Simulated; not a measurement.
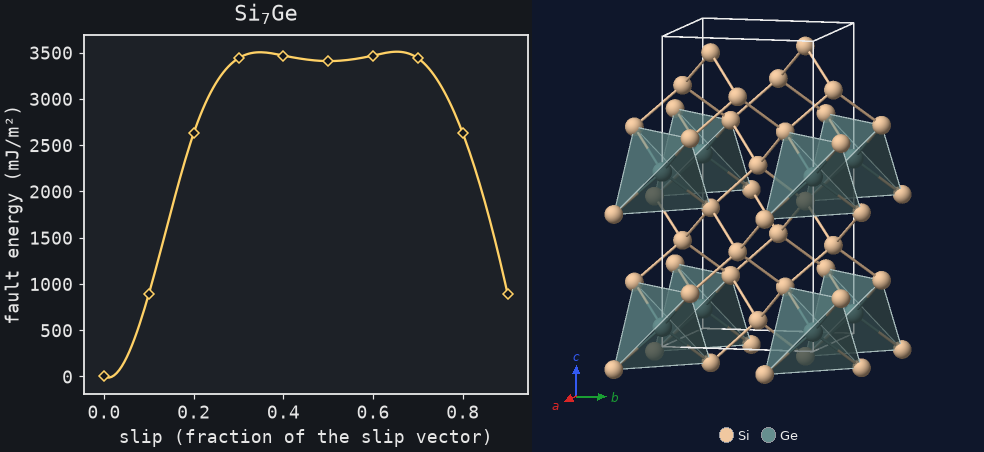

Caption: Fault energy against slip for Si₇Ge, space group P-43m (No. 215). The cell is drawn beside the plot.

The points at slip 0.6, 0.7, 0.8 and 0.9 follow from computed ones by symmetry.

The highest fault energy among the points, a lower bound to the barrier to rigid slip along this vector, is 3470 mJ/m² at slip 0.4; a local minimum of 3410 mJ/m² at slip 0.5 lies on this line, which needn't make it a metastable fault. The spacing at cut is 1.38 Å.

Method: rigid slide of a crystal across a plane by tilting cell vector c, one fault a cell, unrelaxed, by plane-wave density functional theory with PAW datasets, free energies less that of the undisturbed cell; scalar-relativistic. Level: PBEsol, no spin polarisation.

```
          setting                                       value
      wave cutoff                                      420 eV
           k mesh                                       6×6×3
      occupations                                    Gaussian
   smearing width                                     0.03 eV
          k shift                      (0, 0, 0) (mesh steps)
            start                                     relaxed
height of the cut               0 (fraction of cell vector c)
      slip vector  (1, 0) (multiples of cell vectors a and b)
```

The given structure:
```yaml
crystal:
  lattice:
    - [0.00000, -5.45918, 0.00000]
    - [0.00000, 0.00000, -5.45918]
    - [10.91835, 0.00000, 0.00000]
  atoms:
    - { symbol: Si, position: [0.74740, 0.74740, 0.68945] }
    - { symbol: Si, position: [0.74740, 0.74740, 0.18945] }
    - { symbol: Si, position: [0.50000, 0.50000, 0.56315] }
    - { symbol: Si, position: [0.50000, 0.50000, 0.06315] }
    - { symbol: Si, position: [0.50000, 0.00000, 0.81315] }
    - { symbol: Si, position: [0.50000, 0.00000, 0.31315] }
    - { symbol: Si, position: [0.00000, 0.50000, 0.81315] }
    - { symbol: Si, position: [0.00000, 0.50000, 0.31315] }
    - { symbol: Si, position: [0.74740, 0.25260, 0.93685] }
    - { symbol: Si, position: [0.74740, 0.25260, 0.43685] }
    - { symbol: Si, position: [0.25260, 0.74740, 0.93685] }
    - { symbol: Si, position: [0.25260, 0.74740, 0.43685] }
    - { symbol: Si, position: [0.25260, 0.25260, 0.68945] }
    - { symbol: Si, position: [0.25260, 0.25260, 0.18945] }
    - { symbol: Ge, position: [0.00000, 0.00000, 0.56315] }
    - { symbol: Ge, position: [0.00000, 0.00000, 0.06315] }
```

Limits of the calculation: narrow smearing for a metal; odd k mesh can miss points on the zone edge.

Run times: 6 of the runs behind this (PBEsol single point; inputs of 16 atoms) took 16 to 64 s of wall time each (median 50 s), on 2 threads of Intel Xeon Platinum 8175M (Skylake/Cascade Lake). Launch command: `dft run input.yaml --threads 2 --pin off --max-ram 5120MiB --backend cpu --events-out ev --progress --plain --runs-dir out`. The hosts were shared with other jobs. The program was a development build.
